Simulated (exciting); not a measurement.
## A series of single points on LaTe

System: LaTe (Pm-3m, 2 atoms in the cell).
Method: Kohn-Sham DFT of a periodic cell, PBEsol, all-electron LAPW+lo, shipped species files, no spin polarisation (exciting sodium).

The 6 runs differ only in the geometry, by an even scaling of the cell at fixed fractional positions. The structure derives from a Materials Project entry.

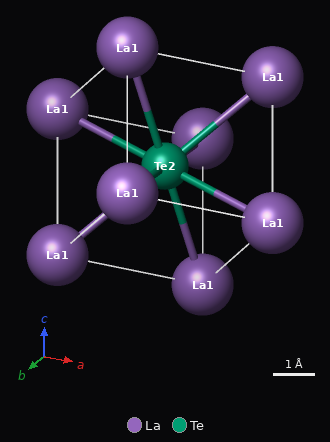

Figure 1. The structure of run 4 (ball-and-stick view of the cell of the calculation, seen at an oblique angle; atoms are numbered from 1 in the order of the input). An atom can appear more than once, as a periodic image.

**Input of run 4**
```
<input>
  <title>LaTe</title>
  <structure speciespath="./" tshift="false">
    <crystal scale="1">
      <basevect>7.438135881330 0.000000000000 0.000000000000</basevect>
      <basevect>0.000000000000 7.438135881330 0.000000000000</basevect>
      <basevect>0.000000000000 0.000000000000 7.438135881330</basevect>
    </crystal>
    <species speciesfile="La.xml" rmt="2.3">
      <atom coord="0.000000000000 0.000000000000 0.000000000000"/>
    </species>
    <species speciesfile="Te.xml" rmt="2.3">
      <atom coord="0.500000000000 0.500000000000 0.500000000000"/>
    </species>
  </structure>
  <groundstate do="fromscratch" ngridk="7 7 7" rgkmax="9.5" gmaxvr="14" lmaxapw="10" lmaxmat="10" lmaxvr="8" xctype="GGA_PBE_SOL" stype="Fermi Dirac" swidth="0.00183747" nempty="16" ValenceRelativity="iora*" epsengy="1e-05" epspot="1e-05" maxscl="60" tforce="true" outputlevel="normal"/>
</input>
```

Command:
```bash
OMP_NUM_THREADS=1 exciting_smp
```

Run 5 has the same physical settings and fractional positions; its lattice vectors (Å) are:
```
   3.962160    0.000000    0.000000
   0.000000    3.962160    0.000000
   0.000000    0.000000    3.962160
```

**Results, with one run withheld**

```tsv
run	volume per atom (Å³)	free energy per atom, from the lowest run given (meV)
1	28.661	1.22
2	29.271	0.00
3	29.881	3.62
4	30.491	12.16
5	31.100	?
6	31.710	40.36
```

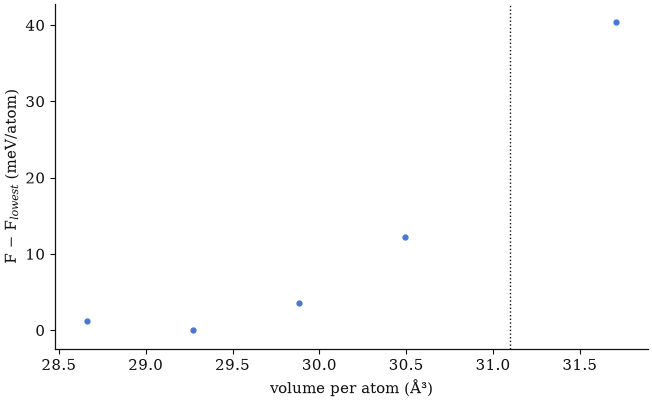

Figure 2. Free energy per atom of the runs given; the dotted line marks run 5.

What should run 5 give?

A cubic polynomial in V^(−2/3) (the Birch–Murnaghan form), fitted to the 5 runs given, misses them by at most 0.12 meV per atom. With x = V^(−2/3) − 0.10364 Å⁻², it reads F = 4.7037 − 4872.5 x + 1.1852e+06 x² + 5.254e+06 x³ (meV per atom). At run 5 it gives 24.45 meV per atom, and the run itself gives 24.33. The fit has its minimum at 29.113 Å³ per atom, where V d²F/dV² gives 66.5 GPa: the bulk modulus at this level, since symmetry fixes the shape and the positions.

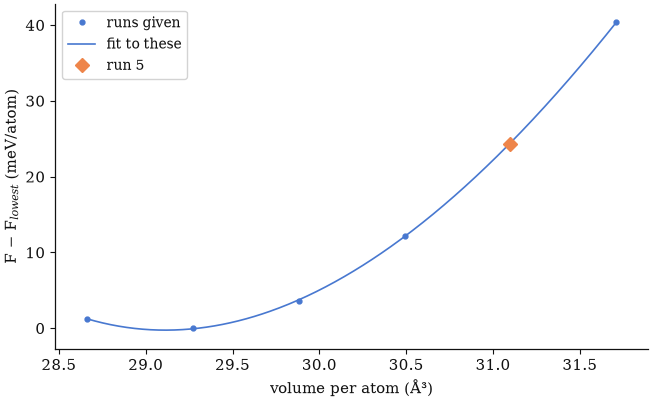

Figure 3. The fit and the withheld run.

**Some lines of the output (run 5)**
```
[...]
 DOS at Fermi energy (states/Ha/cell)       :        74.78655730
 Absolute change in total energy   (target) :  0.114343E-02  ( 0.100000E-04)
 Total energy                               :    -15288.52847758
 Fermi energy                               :         0.35087376
 DOS at Fermi energy (states/Ha/cell)       :        74.78664551
 Absolute change in total energy   (target) :  0.493256E-04  ( 0.100000E-04)
 Total energy                               :    -15288.52848615
 DOS at Fermi energy (states/Ha/cell)       :        74.78665546
 Absolute change in total energy   (target) :  0.857052E-05  ( 0.100000E-04)
 Total energy                               :    -15288.52848516
 DOS at Fermi energy (states/Ha/cell)       :        74.78664821
 Absolute change in total energy   (target) :  0.994829E-06  ( 0.100000E-04)
 Total energy                               :    -15288.52848640
 DOS at Fermi energy (states/Ha/cell)       :        74.78665143
```

Wall times with 2 atoms in the input: PBEsol equation of state (5 runs), 98 s to 2.3 min each; PBEsol single point, 1.9 min. They ran on one thread of Arm Neoverse V2. Each time covers all that its run computed. The hosts were shared with other jobs, which can slow a run.
